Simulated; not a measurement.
## Ni3Si: single-point calculation

- system: Ni3Si (Pm-3m, 4 atoms in the cell)
- method: DFT PBEsol, scalar-relativistic, plane waves, PAW, spin-polarised

The structure derives from an entry of the Crystallography Open Database. Figures and captions count atoms from 1; the log counts them from 0 in places.

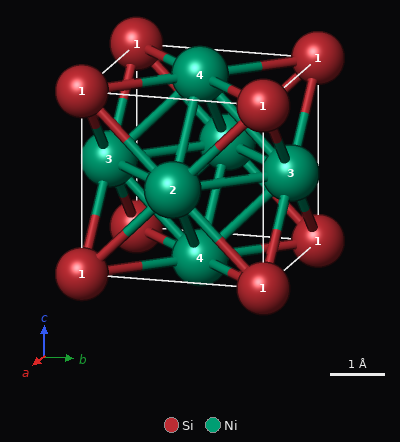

Figure 1. The structure (ball-and-stick view of the cell of the calculation, seen slightly off an axis; atoms are numbered from 1 in the order of the input). Near neighbours in the crystal (not all of them lie inside the picture): Si has 12 Ni at 2.51 Å; Ni has 8 Ni at 2.51 Å and 4 Si at 2.51 Å.

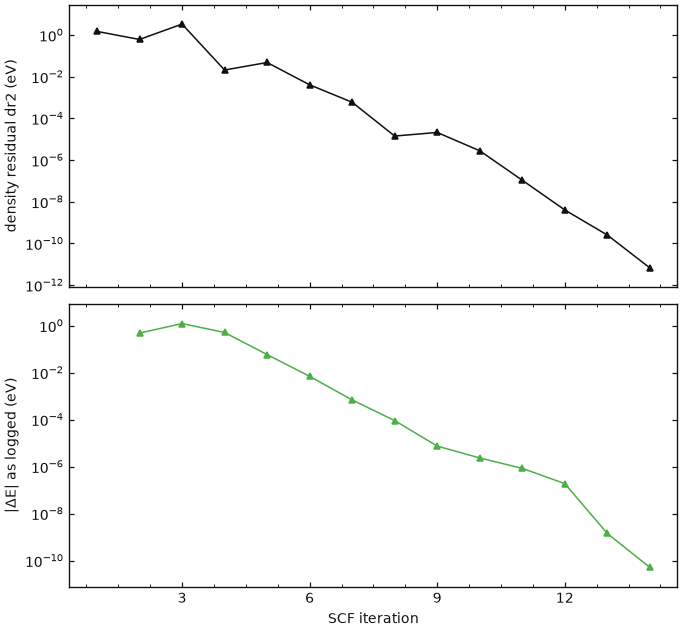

Figure 2. Convergence of the self-consistent field: density residual dr2 and size of the energy change against the SCF iteration. The residual falls unevenly and jumps up by a factor of two or more 2 times on the way down.

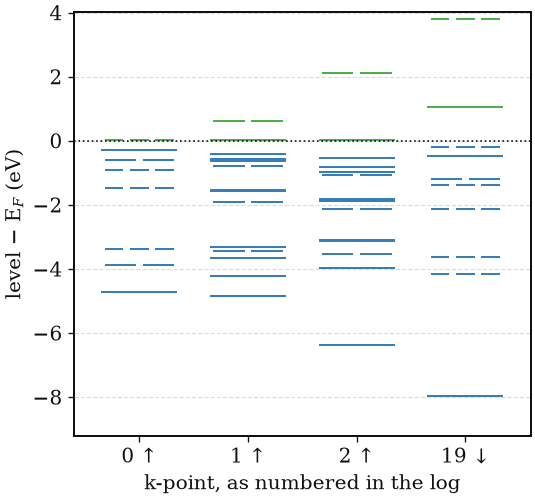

Figure 3. Kohn–Sham levels near the Fermi level (dotted) at the few k-points that the log prints; levels within 0.02 eV of each other stand side by side. The system is metallic on the full mesh.

The input that produced these results follows, with the program's output.

Input file
```yaml
crystal:
  lattice:
    - [3.5511, 0.0, 0.0]
    - [0.0, 3.5511, 0.0]
    - [0.0, 0.0, 3.5511]
  atoms:
    - { symbol: Si, position: [0.0, 0.0, 0.0] }
    - { symbol: Ni, position: [0.0, 0.5, 0.5], spin: 2.0 }
    - { symbol: Ni, position: [0.5, 0.0, 0.5], spin: 2.0 }
    - { symbol: Ni, position: [0.5, 0.5, 0.0], spin: 2.0 }
basis:
  ecutwfc: 420
kpoints:
  mp_grid: { grid: [6, 6, 6] }
hamiltonian:
  xc: pbesol
scf:
  occupations: { method: gaussian, width: 0.1 }
  lower_state_search: "off"
output:
  forces: true
  stress: true
  eigenvalues: true
  populations: true
magnetization:
  spin_polarized: true
```

Launched with:
```bash
dft run input.yaml --threads 1 --pin off --max-ram 2560MiB --backend cpu --events-out ev --progress --plain --runs-dir out
```

Log
```
Engine: dft, x86_64-unknown-linux-gnu
Pseudopotentials: kind: paw
Pseudopotential: Si, paw, valence charge 4, recommended cutoff 420 eV (normal), Si.paw
Pseudopotential: Ni, paw, valence charge 18, recommended cutoff 420 eV (normal), Ni.paw
Functional definition: PBEsol
  exchange = pbesol_x
  correlation = pbesol_c
Crystal: 4 atoms, lattice volume = 44.780 Å³
Basis set: ecut = 420 eV, 895 PW (Γ), exchange–correlation on 48×48×48 points (8 copies of the dense FFT grid, shifted against one another)
Bands: 39, of which v1, the nominal top of the filled ones, is band 29 counted from 1 (28 counted from 0)
Symmetry: 48 space group operations
Space group: Pm-3m (ITA 221), of the structure as read, at distance tolerance 3.6e-5 Å
Magnetic group: BNS 221.92 (UNI 1594), of the structure as read, at distance tolerance 3.6e-5 Å
k-points: 20 of 216
Non-local potential: Si, projectors of the file, l = 0: 2, l = 1: 2, l = 2: 2
Non-local potential: Ni, projectors of the file, l = 0: 3, l = 1: 2, l = 2: 3, l = 3: 1
PAW form: soft (Blöchl's): semilocal exchange-correlation on the pseudo side does not see the compensation charge
PAW frozen core: Si, regenerated for the run's functional, and the local potential with it (the file was generated under x = pbe(κ = 0.804, μ = 0.2195149727645171), c = pbe(β = 0.06672455060314922))
PAW frozen core: Ni, regenerated for the run's functional, and the local potential with it (the file was generated under x = pbe(κ = 0.804, μ = 0.2195149727645171), c = pbe(β = 0.06672455060314922))
PAW one-centre angular grid: Si, 110 points (default); XC on 64 Gauss nodes
PAW one-centre angular grid: Ni, 590 points (default); XC on 64 Gauss nodes
Initial density: superposition of atomic densities (chi_scale 0.1, normalization cell)
Starting moments: Σ|m| = 6 μB on 3 of 4 sites
Initial wavefunctions: pseudopotential atomic-orbital guess
Functional: x = pbesol(κ = 0.804, μ = 0.12345679012345678), c = pbesol(β = 0.046)
iter 1 solved again at ethr=2.59e-3 eV; its pass at ethr=3.10e-3 eV (dr2=1.50e0 eV) is discarded
SCF iter   1: F=—  HF=-18037.100293 eV  |F-HF|=—  |Δ(HF+E_count)|=         —  Δρ=1.70e-1 (↑1.29e-1 ↓1.70e-1)  dr2=1.49e0  dr2_m=9.05e0  M=1.668 μB ∫|m|=2.323 μB  β_m=0.30  ethr=2.59e-3  ⟨swp⟩=1.0  Hψ=7640  notcnv=0
Mixer restart at iter 1: flushing history
preconditioner: auto → Kerker (q_TF=auto, 2.848 Å⁻¹)  [metal: Δε(μ)=0.050 eV  Ē_g=10.348 eV  σ=0.100 eV  W_gap=0.28  n_scr=18 (ndim 8)  ℏωp=32.4 eV  f_vac=0.000  D(μ)=2.28/eV (n_scr^D=18)]
spin=Collinear: Kerker preconditioning applied to the charge; magnetization (m = ρ↑ − ρ↓) channel mixes plain (no charge-response kernel on spin).
spin-set hold released at iteration 1 (the charge has settled, or the pull on large starting moments outlasts its swing): the magnetisation degrees of freedom join the quasi-Newton model from the next iteration; the mixer history was flushed
SCF iter   2: F=—  HF=-18037.580453 eV  |F-HF|=—  |Δ(HF+E_count)|=   4.80e-1  Δρ=1.19e-1 (↑1.07e-1 ↓1.19e-1)  dr2=6.11e-1  dr2_m=5.14e0  M=1.531 μB ∫|m|=2.148 μB  β_m=0.65  ethr=2.56e-3  ⟨swp⟩=2.0  Hψ=1947  notcnv=0
SCF iter   3: F=—  HF=-18038.804921 eV  |F-HF|=—  |Δ(HF+E_count)|=    1.22e0  Δρ=1.02e-1 (↑1.40e-2 ↓1.02e-1)  dr2=3.35e0  dr2_m=9.34e-1  M=0.304 μB ∫|m|=0.823 μB  β_m=0.50  ethr=1.05e-3  ⟨swp⟩=3.3  Hψ=3395  notcnv=0  defer=90
SCF iter   4: F=—  HF=-18038.296393 eV  |F-HF|=—  |Δ(HF+E_count)|=   5.09e-1  Δρ=2.36e-2 (↑2.36e-2 ↓1.96e-2)  dr2=2.09e-2  dr2_m=1.77e-1  M=0.243 μB ∫|m|=0.630 μB  β_m=0.75  ethr=1.05e-3  ⟨swp⟩=3.1  Hψ=3095  notcnv=0  defer=136
SCF iter   5: F=—  HF=-18038.354933 eV  |F-HF|=—  |Δ(HF+E_count)|=   5.85e-2  Δρ=7.80e-3 (↑7.80e-3 ↓7.65e-3)  dr2=4.80e-2  dr2_m=7.14e-3  M=0.098 μB ∫|m|=0.245 μB  β_m=0.87  ethr=3.60e-5  ⟨swp⟩=2.1  Hψ=2843  notcnv=0  defer=132
SCF iter   6: F=—  HF=-18038.361866 eV  |F-HF|=—  |Δ(HF+E_count)|=   6.93e-3  Δρ=4.93e-3 (↑4.93e-3 ↓1.44e-3)  dr2=4.08e-3  dr2_m=4.00e-3  M=0.070 μB ∫|m|=0.130 μB  β_m=0.85  ethr=3.60e-5  ⟨swp⟩=1.8  Hψ=1859  notcnv=0  defer=132
SCF iter   7: F=—  HF=-18038.362549 eV  |F-HF|=—  |Δ(HF+E_count)|=   6.83e-4  Δρ=1.53e-3 (↑5.40e-4 ↓1.53e-3)  dr2=5.93e-4  dr2_m=2.67e-4  M=0.023 μB ∫|m|=0.043 μB  β_m=0.92  ethr=7.03e-6  ⟨swp⟩=2.6  Hψ=2258  notcnv=0  defer=132
SCF iter   8: F=—  HF=-18038.362639 eV  |F-HF|=—  |Δ(HF+E_count)|=   9.04e-5  Δρ=5.00e-4 (↑3.54e-4 ↓5.00e-4)  dr2=1.42e-5  dr2_m=6.78e-5  M=0.008 μB ∫|m|=0.014 μB  β_m=0.88  ethr=1.02e-6  ⟨swp⟩=1.5  Hψ=1875  notcnv=0  defer=132
SCF iter   9: F=—  HF=-18038.362647 eV  |F-HF|=—  |Δ(HF+E_count)|=   7.45e-6  Δρ=2.16e-4 (↑2.16e-4 ↓5.57e-5)  dr2=2.11e-5  dr2_m=3.80e-6  M=0.002 μB ∫|m|=0.004 μB  β_m=0.94  ethr=2.45e-8  ⟨swp⟩=2.0  Hψ=2562  notcnv=0  defer=132
SCF iter  10: F=—  HF=-18038.362644 eV  |F-HF|=—  |Δ(HF+E_count)|=   2.32e-6  Δρ=1.50e-4 (↑7.41e-5 ↓1.50e-4)  dr2=2.79e-6  dr2_m=5.01e-6  M=-0.002 μB ∫|m|=0.004 μB  β_m=0.89  ethr=2.45e-8  ⟨swp⟩=2.1  Hψ=1911  notcnv=0  defer=132
SCF iter  11: F=—  HF=-18038.362645 eV  |F-HF|=—  |Δ(HF+E_count)|=   8.37e-7  Δρ=4.42e-5 (↑4.42e-5 ↓2.87e-5)  dr2=1.08e-7  dr2_m=5.36e-7  M=-0.001 μB ∫|m|=0.002 μB  β_m=0.94  ethr=4.82e-9  ⟨swp⟩=1.9  Hψ=1819  notcnv=0  defer=132
iter 12 did not close the SCF: its close was put off for a magnetic moment that had not settled (scf_convergence_deferred on its scf_iter line)
SCF iter  12: F=-18038.362645 eV  HF=-18038.362645 eV  |F-HF|=1.48e-9  |Δ(HF+E_count)|=   1.88e-7  Δρ=5.08e-6 (↑3.30e-6 ↓5.08e-6)  dr2=4.04e-9  dr2_m=6.71e-9  M=0.000 μB ∫|m|=0.000 μB  β_m=0.97  ethr=1.72e-10  ⟨swp⟩=9.4  Hψ=7046  notcnv=0
iter 13 did not close the SCF: its close was put off for a magnetic moment that had not settled (scf_convergence_deferred on its scf_iter line)
SCF iter  13: F=-18038.362645 eV  HF=-18038.362645 eV  |F-HF|=1.27e-10  |Δ(HF+E_count)|=   1.42e-9  Δρ=5.95e-7 (↑5.73e-7 ↓5.95e-7)  dr2=2.53e-10  dr2_m=9.85e-11  M=0.000 μB ∫|m|=0.000 μB  β_m=0.99  ethr=6.97e-12  ⟨swp⟩=1.6  Hψ=3995  notcnv=0
SCF iter  14: F=-18038.362645 eV  HF=-18038.362645 eV  |F-HF|=3.64e-12  |Δ(HF+E_count)|=  5.09e-11  Δρ=7.69e-8 (↑6.79e-8 ↓7.69e-8)  dr2=6.69e-12  dr2_m=3.74e-13  M=0.000 μB ∫|m|=0.000 μB  ethr=1.00e-12  ⟨swp⟩=1.0  Hψ=3527  notcnv=0
WARN: the starting moments were not kept: the SCF closed with an absolute magnetisation of 1.0e-6 μB, where they sum to 6 μB in size (3 sites). That is at most 0.1 of that sum. Measured as dr2_m measures the in/out step, that magnetisation stands 8.0e-13 eV from none, at or under the dr2_threshold of 1.0e-7 eV: it is no larger than a step whose dr2_m would equal this threshold. The system may hold no moment; this SCF shows only that its start led to no more than that. To try another start: raise the starting moments (crystal.atoms[].spin, magnetization.per_species, magnetization.initial_magnetization, or on a non-collinear deck that types none of these the spinor_matrix: blocks that start its atoms; where the total moment is fixed, keep their sum and leave initial_magnetization as it is; typed ones take the place of any that the run laid by itself, positive ones on a crystal's lanthanoids without a Hubbard term where scf.initial_density.shell_occupations: [] is typed) or, if the notice of its spin-set hold's release reads "site moments contracting" or "site moments show no strong build", lengthen the hold (scf.mixing.spin_hold: { on: { confirm: 4 } }). Each may lead to a state that holds a moment. A second SCF, from the converged charge density, with the starting moments and any scf.initial_density.shell_occupations laid on it anew, would have followed, and was not run: the deck does not ask for one (magnetization.retry_lost_moments is false, the default). To let it run, set magnetization.retry_lost_moments: true and run the deck again, where that key's refused combinations let it; where memory then withholds it, that run's warning says so.
SCF 1 converged in 14 iterations: F = -18038.362645 eV  dr2 = 6.69e-12
  greatest PAW one-centre occupation: 1.001 electrons in one spin orbital (limit 2), on the Ni atom at site 3 (counted from 0), in its partial waves of l = 1
SCF converged after 14 iterations
Magnetization: 0.0000 μB (29.0000 up, 29.0000 down)
Absolute magnetization: 0.0000 μB (∫|ρ↑−ρ↓|, with the PAW one-centre terms)
Spin contamination: 0.0000 ħ² per cell (⟨S²⟩ above its minimum at these occupations)
Per-site moments (μB) at R_I (Å): [(-2.7341947232620434e-8, 1.035790342402014), (2.837476942723363e-7, 1.035790342402014), (2.837476944156905e-7, 1.035790342402014), (2.8374769415762175e-7, 1.035790342402014)]
Free energy (F): -18038.362645 eV
Harris-Foulkes:  -18038.362645 eV  (|F-HF|=3.64e-12)
Internal energy: -18038.353649 eV  (E = F + TS)
E sigma→0 (E₀):  -18038.358147 eV
Entropy (-TS):   -0.008997 eV (-2.249 meV/atom)
Fermi energy:    16.554445 eV
--- Per-component energies (eV) ---
  E_band       = -890.093902
  E_kinetic    = 893.198792
  E_local      = -11800.150383  (includes V_loc(G=0)·N_el)
  E_nonlocal   = 1935.589108
  E_hartree    = 5018.469417
  E_xc         = -309.973051
  E_vxc        = -377.347604  (∫ρ·V_xc dr)
  E_paw        = -5286.357159  (= ΣΔE_a)
  E_vpaw       = -1578.324082  (= ΣTr[D̂ρ^β])
  E_aug_tail   = 0.001330  (compensation charges beyond the density's cutoff)
  E_ewald      = -8489.755131
  E_core_change = 0.623427  (= ΣΔE_core)
  E_smearing   = -0.008997  (= −TS)
  E_closure    = 0.000000  (closes the sum)
  Σ components = -18038.362645   (vs F -18038.362645, Δ=0.00e0)
--- Forces (eV/Å), atoms counted from 1 ---
  atom   1  Si    -0.00000000     0.00000000    -0.00000000
  atom   2  Ni     0.00000000    -0.00000000     0.00000000
  atom   3  Ni     0.00000000    -0.00000000     0.00000000
  atom   4  Ni    -0.00000000    -0.00000000     0.00000000
  max |Σ_I F_I| component: 8.77e-29 eV/Å
--- Stress (GPa, compression-positive) ---
      -15.410523       0.000000       0.000000
        0.000000     -15.410523       0.000000
        0.000000       0.000000     -15.410523
  P = ⅓ Tr σ = -15.4105 GPa (-154.105 kbar)
--- Band table (eV; the first three rows and the last of 40) ---
  k-point 0 ↑: bands = ["-86.2533", "-86.2228", "-86.2228", "-46.8640", "-46.8640", "-46.8640", "-46.8165", "-46.8165", "-46.8165", "-46.6620", "-46.6620", "-46.6620", "4.8530", "11.8416", "12.6620", "12.6620", "13.1603", "13.1603", "13.1603", "15.0701", "15.0701", "15.0701", "15.6509", "15.6509", "15.6509", "15.9675", "15.9675", "16.2723", "16.5710", "16.5710", "16.5710", "20.9895", "22.6546", "22.6546", "26.7273", "26.7273", "26.7273", "30.1822", "30.1822"]
  k-point 1 ↑: bands = ["-86.2515", "-86.2246", "-86.2228", "-46.8598", "-46.8598", "-46.8584", "-46.8179", "-46.8179", "-46.8169", "-46.6684", "-46.6648", "-46.6648", "5.1663", "11.7220", "12.3180", "12.8794", "13.1258", "13.1258", "13.2478", "14.6430", "14.6430", "14.9753", "15.0025", "15.7693", "15.7693", "15.9063", "15.9689", "16.1478", "16.5713", "17.1800", "17.1800", "21.4290", "22.6070", "23.7135", "25.6550", "25.6550", "26.1481", "28.9380", "28.9647"]
  k-point 2 ↑: bands = ["-86.2468", "-86.2292", "-86.2227", "-46.8496", "-46.8496", "-46.8460", "-46.8224", "-46.8224", "-46.8176", "-46.6826", "-46.6706", "-46.6706", "6.0379", "10.1742", "12.5804", "13.0092", "13.0092", "13.4189", "13.4608", "14.4215", "14.4215", "14.6868", "14.7472", "15.4882", "15.4882", "15.5651", "15.7445", "16.0246", "16.5719", "18.6671", "18.6671", "21.4526", "22.4868", "23.3096", "23.3096", "24.2357", "27.3322", "27.9170", "30.0834"]
  k-point 19 ↓: bands = ["-86.2328", "-86.2328", "-86.2328", "-46.8870", "-46.8870", "-46.8870", "-46.8065", "-46.7691", "-46.7691", "-46.7691", "-46.6319", "-46.6319", "8.5828", "12.4078", "12.4078", "12.4078", "12.9104", "12.9104", "12.9104", "14.4387", "14.4387", "14.4387", "15.1823", "15.1823", "15.1823", "15.3671", "15.3671", "16.0896", "16.3492", "16.3492", "16.3492", "17.6141", "20.3473", "20.3473", "20.3473", "32.7510", "32.7510", "32.9458", "32.9458"]
--- Löwdin populations: 4 sites ---
  site symbol       q [e]    m [muB]
     0     Si      4.4049    -0.0000
     1     Ni     17.6328     0.0000
     2     Ni     17.6328     0.0000
     3     Ni     17.6328     0.0000
  spilling = 0.012013 (of n_electrons = 58.000000)
```

Key numbers

| quantity | value |
| --- | --- |
| outcome | converged |
| space group (tolerance 0.01 Å) | Pm-3m (221) |
| electrons treated | 58 |
| free energy | −18038.3626 eV |
| Fermi energy | 16.554 eV |
| gap on the k-point mesh | none (metallic) |
| net moment of the cell | 0.00 μB |
| integrated absolute moment | 0.00 μB |
| pressure | −15.41 GPa |
| largest force (length of the vector) | under 0.001 eV/Å |
| hardware | 1 thread of Intel Xeon @ 2.50GHz (Skylake/Cascade Lake), 192 GiB of memory available, shared host |
| wall time | 9.3 s |
| peak memory | 0.4 GiB |

Remarks

Warnings of the run: starting moments were lost or changed. The cell is under a tension of 15.4 GPa at this level, so it is not at its volume of zero pressure.
